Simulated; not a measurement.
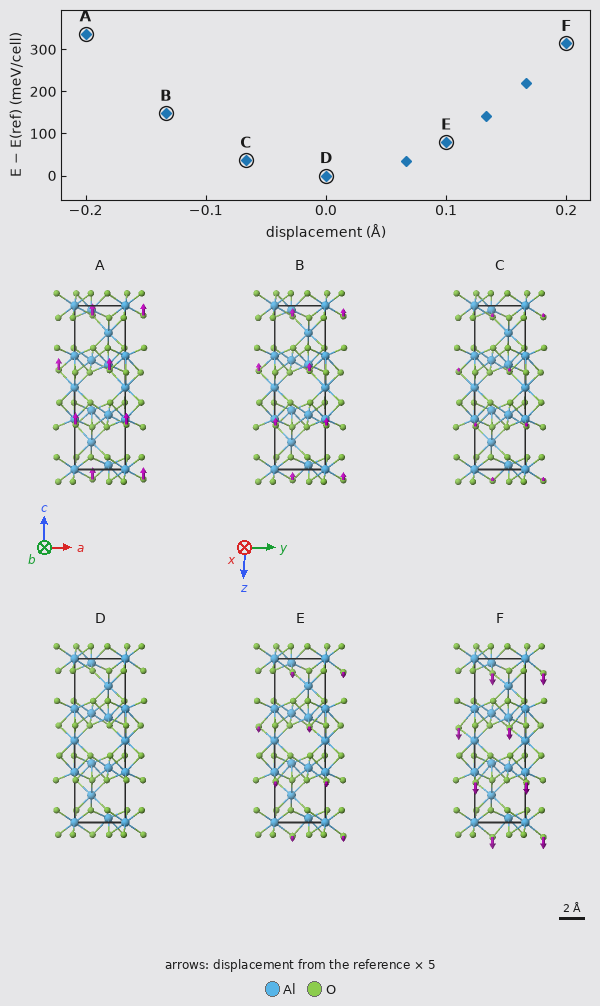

Energy scan for solid Al$_{2}$O$_{3}$ (R-3), in which an O atom (one in each cell of 10 atoms) is moved along Cartesian [0 0 1], all else fixed. The lettered frames are marked on the plot. A ball-and-stick model of the conventional cell (3 times the calculation's cell), seen along the b axis. Purple arrows: displacements from the reference. Lengths and directions refer to the drawn axes.

Method: DFT r2SCAN, scalar-relativistic, plane waves, PAW. Set-up: plane-wave cutoff 500 eV; k-point mesh 6 × 6 × 6; occupations gaussian; smearing width 0.05 eV; no spin polarisation. Energies (free energies at the smearing named) are counted from the relaxed crystal.

Read off the main features of the energy profile.

The lowest computed point lies at the displacement 0.00 Å (0 meV/cell). A fit over the points gives a curvature at zero of about 16 eV/Å². The well is nearly symmetric. At the highest point the shortest interatomic distance is 1.77 Å, against 1.83 Å in the reference. The distortion takes the space group from R-3 to P1.

Cost: 9 of the runs behind this (r2SCAN single point; inputs of 10 atoms) took 9.8 to 62 s of wall time each (median 48 s), on 2 threads of Arm Neoverse V1 or Arm Neoverse V2. The hosts were shared, so the times are rough. The program was a development build.
